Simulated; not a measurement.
## Run report: LaI₂, band-structure calculation (part 2 of 2)

LaI₂ (I4/mmm, 3 atoms in the cell); DFT, PBE, PAW with the program's default frozen-core files, scalar-relativistic, no spin polarisation; cutoff 420 eV, 12×12×12 k-mesh, Fermi–Dirac smearing of 0.08 eV. The structure derives from a Materials Project entry. It belongs to a series of runs on one base structure; here: PAW files in place of LAPW.

File dos.tsv, continued
```
2.400000	0.000000e0	5.400000e1
2.600000	0.000000e0	5.400000e1
2.800000	0.000000e0	5.400000e1
3.000000	0.000000e0	5.400000e1
3.200000	0.000000e0	5.400000e1
3.400000	0.000000e0	5.400000e1
3.600000	0.000000e0	5.400000e1
3.800000	0.000000e0	5.400000e1
4.000000	0.000000e0	5.400000e1
4.200000	0.000000e0	5.400000e1
4.400000	0.000000e0	5.400000e1
4.600000	0.000000e0	5.400000e1
4.800000	0.000000e0	5.400000e1
5.000000	0.000000e0	5.400000e1
5.200000	0.000000e0	5.400000e1
5.400000	0.000000e0	5.400000e1
5.600000	0.000000e0	5.400000e1
5.800000	0.000000e0	5.400000e1
6.000000	0.000000e0	5.400000e1
6.200000	0.000000e0	5.400000e1
6.400000	0.000000e0	5.400000e1
6.600000	0.000000e0	5.400000e1
6.800000	0.000000e0	5.400000e1
7.000000	0.000000e0	5.400000e1
7.200000	0.000000e0	5.400000e1
7.400000	0.000000e0	5.400000e1
7.600000	0.000000e0	5.400000e1
7.800000	0.000000e0	5.400000e1
8.000000	0.000000e0	5.400000e1
```

File populations.tsv
```
# site	symbol	l	j	q
# orbitals = lowdin
# n_electrons = 45.000000
# spilling = 0.002030
# projection_atom_La: [Kr 4d10] 4f0 5s2 5p6 5d1 6s2
0	La	0_5S	-	1.970724
0	La	0_6S	-	0.426106
0	La	1_5P	-	5.980619
0	La	2_5D	-	2.225508
0	La	3_4F	-	0.201260
1	I	0_5S	-	1.878181
1	I	1_5P	-	5.175164
1	I	2_4D	-	9.998866
2	I	0_5S	-	1.878181
2	I	1_5P	-	5.175164
2	I	2_4D	-	9.998866
```

File rho_z.tsv
```
# z_ang	rho[e/angstrom^3]
# format = dft-planar-average/11
# lattice	-1.978252986	1.978252986	7.238954800
# lattice	1.978252986	-1.978252986	7.238954800
# lattice	1.978252986	1.978252986	-7.238954800
# sites	3
# site	57	0.000000000	0.000000000	0.000000000
# site	53	0.000000000	0.000000000	9.140094570
# site	53	0.000000000	0.000000000	5.337815029
0.000000	9.584676e-1
0.287436	9.261924e-1
0.574871	8.352236e-1
0.862307	7.029866e-1
1.149743	5.560294e-1
1.437178	4.231870e-1
1.724614	3.239394e-1
2.012050	2.581745e-1
2.299485	2.116973e-1
2.586921	1.737818e-1
2.874357	1.432215e-1
3.161792	1.209817e-1
3.449228	1.066499e-1
3.736663	9.971310e-2
4.024099	9.971310e-2
4.311535	1.066499e-1
4.598970	1.209817e-1
4.886406	1.432215e-1
5.173842	1.737818e-1
5.461277	2.116973e-1
5.748713	2.581745e-1
6.036149	3.239394e-1
6.323584	4.231870e-1
6.611020	5.560294e-1
6.898456	7.029866e-1
7.185891	8.352236e-1
7.473327	9.261924e-1
```

File v_z.tsv
```
# z_ang	v_es[eV]	v_tot[eV]
# format = dft-planar-average/11
# xc	pbe
# density_cutoff_ev	1680
# datasets	La=:simpson_from_first_knot:soft	I=:simpson_from_first_knot:soft
# lattice	-1.978252986	1.978252986	7.238954800
# lattice	1.978252986	-1.978252986	7.238954800
# lattice	1.978252986	1.978252986	-7.238954800
# sites	3
# site	57	0.000000000	0.000000000	0.000000000
# site	53	0.000000000	0.000000000	9.140094570
# site	53	0.000000000	0.000000000	5.337815029
0.000000	3.537057e0	-6.946818e0
0.287436	3.497270e0	-6.951608e0
0.574871	3.421653e0	-6.920874e0
0.862307	3.416052e0	-6.744217e0
1.149743	3.594790e0	-6.304475e0
1.437178	4.039690e0	-5.526633e0
1.724614	4.777931e0	-4.402316e0
2.012050	5.768212e0	-3.003335e0
2.299485	6.903274e0	-1.469953e0
2.586921	8.028569e0	2.241274e-2
2.874357	8.981098e0	1.298384e0
3.161792	9.669884e0	2.251302e0
3.449228	1.009032e1	2.860260e0
3.736663	1.028629e1	3.155659e0
4.024099	1.028629e1	3.155659e0
4.311535	1.009032e1	2.860260e0
4.598970	9.669884e0	2.251302e0
4.886406	8.981098e0	1.298384e0
5.173842	8.028569e0	2.241274e-2
5.461277	6.903274e0	-1.469953e0
5.748713	5.768212e0	-3.003335e0
6.036149	4.777931e0	-4.402316e0
6.323584	4.039690e0	-5.526633e0
6.611020	3.594790e0	-6.304475e0
6.898456	3.416052e0	-6.744217e0
7.185891	3.421653e0	-6.920874e0
7.473327	3.497270e0	-6.951608e0
```

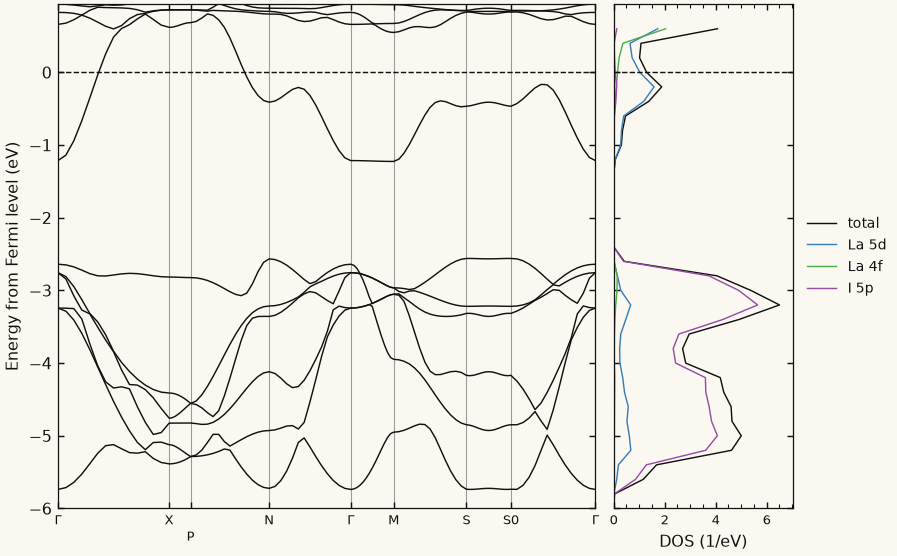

*Band structure along Γ–X–P–N–Γ–M–S–S0–Γ and density of states (projected on Löwdin-orthogonalised atomic shells), with energies from the Fermi level.*

Bands cross the Fermi level: a metal at this level of theory.

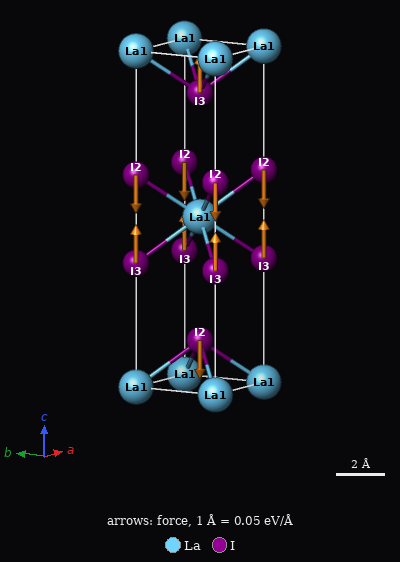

*Forces on the atoms as orange arrows (ball-and-stick view of the cell 2 times as large as that of the calculation, set on its symmetry axes, seen at an oblique angle; atoms are numbered from 1 in the order of the input).*

The largest act on I2, I3 (0.08 eV/Å). The geometry is not a stationary point of this energy.

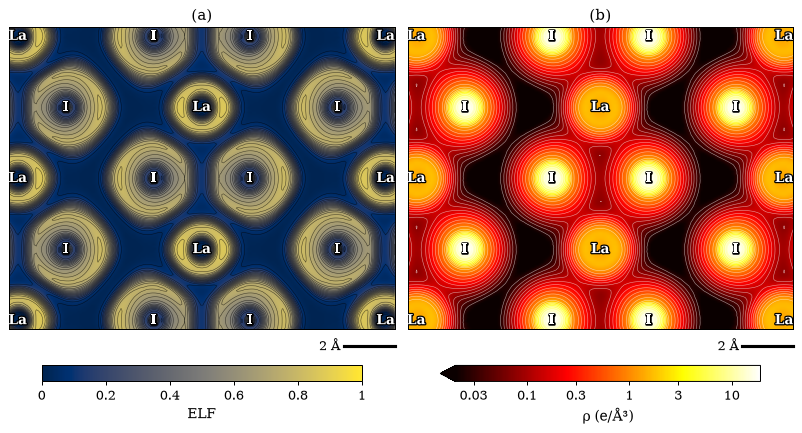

*(a) electron localisation function; (b) valence pseudo-density on the (11̄0) plane of the conventional cell.*

Atoms in the plane: La and I. La–I (3.38 Å): ρ is about 0.16 e/Å³ halfway; the ELF peaks at about 0.75 in the valence shell of I, 1.3 Å from its nucleus, and drops to about 0.10 between the two atoms; a polar contact without a shared pair, in a metal. Away from the nuclei the density in this plane falls to 0.01 e/Å³ at its lowest. The strong features right at La lie inside the PAW spheres (semicore, d or f shells) and say nothing about bonding. The fields are those of the smooth PAW valence density.

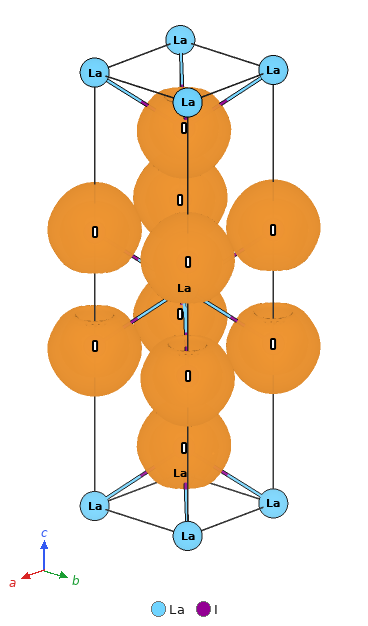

*Isosurface of the ELF at 0.7 (orange), seen at an oblique angle. Only the valence region is drawn (cores and ρ < 0.01 e/Å³ removed). Sticks mark near contacts. The outline is the cell set on symmetry axes.*

Values along some short contacts: La–I (3.38 Å): the ELF peaks at about 0.75 in the valence shell of I, 1.3 Å from its nucleus, and drops to about 0.10 between the two atoms (a polar contact without a shared pair, in a metal).

This output came from the following input.

The input
```yaml
crystal:
  lattice:
    - [-1.9782529864, 1.9782529864, 7.2389547995]
    - [1.9782529864, -1.9782529864, 7.2389547995]
    - [1.9782529864, 1.9782529864, -7.2389547995]
  atoms:
    - { symbol: La, position: [0.0, 0.0, 0.0] }
    - { symbol: I, position: [0.63131314, 0.63131314, 0.0] }
    - { symbol: I, position: [0.36868686, 0.36868686, 0.0] }
kpoints:
  mp_grid: { grid: [12, 12, 12] }
  band_path:
    path:
      - [0.0, 0.0, 0.0]
      - [0.0, 0.0, 0.5]
      - [0.25, 0.25, 0.25]
      - [0.0, 0.5, 0.0]
      - [0.0, 0.0, 0.0]
      - [0.5, 0.5, -0.5]
      - [0.2686703276, 0.7313296724, -0.2686703276]
      - [-0.2686703276, 0.2686703276, 0.2686703276]
      - [0.0, 0.0, 0.0]
    npoints: 14
scf:
  occupations: { method: fermi_dirac, width: 0.08 }
hamiltonian:
  xc: pbe
  pseudopotentials: { kind: paw }
output:
  forces: true
  stress: true
  eigenvalues: true
  efg: { contact_densities: true }
  populations: true
  bader: true
  dos: { projected: true, de: 0.2, e_range: [-14, 8] }
  write_density: true
  write_potential: true
  elf: true
  volumetric_format: npy
```

Run as:
```bash
dft run input.yaml --threads 1 --pin off --max-ram 4096MiB --backend cpu --events-out ev --progress --plain --runs-dir out
```

Key numbers

```csv
quantity,value
outcome,converged
space group (tolerance 0.01 Å),I4/mmm (139)
electrons treated,45
free energy,−21280.2058 eV
Fermi energy,9.399 eV
pressure,0.09 GPa
field gradient V_zz (10²¹ V/m²),"La 6.98, I −3.90, I −3.90"
electronic character,metal
largest force (length of the vector),0.085 eV/Å
hardware,"1 thread of Arm Neoverse V2, 24 GiB of memory available, shared host"
wall time,61 s
peak memory,0.68 GiB
```

Notes

Notes on the run: the field gradients leave out spin–orbit coupling. The cell holds an odd number of electrons but the run has no spin polarisation.
